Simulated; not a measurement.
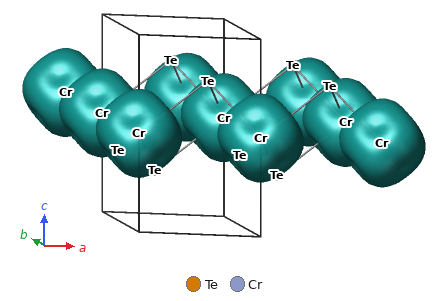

Figure. CrTe2. Isosurfaces of the magnetisation density (up minus down) at +0.04 (teal) and −0.04 e/Å³ (pink), seen at an oblique angle. Sticks mark near contacts.

Space group P-3m1; a cell that goes back to a database of computed crystals (as listed there, or changed since), not necessarily the ambient phase; spin-polarised.

Level of theory: Kohn-Sham DFT of a periodic cell, PBE, built-in PAW.

The density is the valence pseudo-density of a PAW calculation; it isn't the true density close to the nuclei.

Q: Which atoms carry the moments, and with what signs?

A: The largest spin moments sit on Cr: +2.7 μB in one cell of 3 atoms, with smaller moments on other sites: Te (up to −0.13 μB): parallel main moments, as the calculation's own cell holds one site of this kind. The cell of the calculation (3 atoms) carries 2.6 μB of net spin moment. Only one sign reaches the isovalue.

The PBE single point behind this (3 atoms in its input) took 6 s on 2 threads of Intel Xeon Platinum 8488C (Sapphire Rapids), with a peak memory of 0.54 GiB. The host was shared with other jobs. The program was a development build.
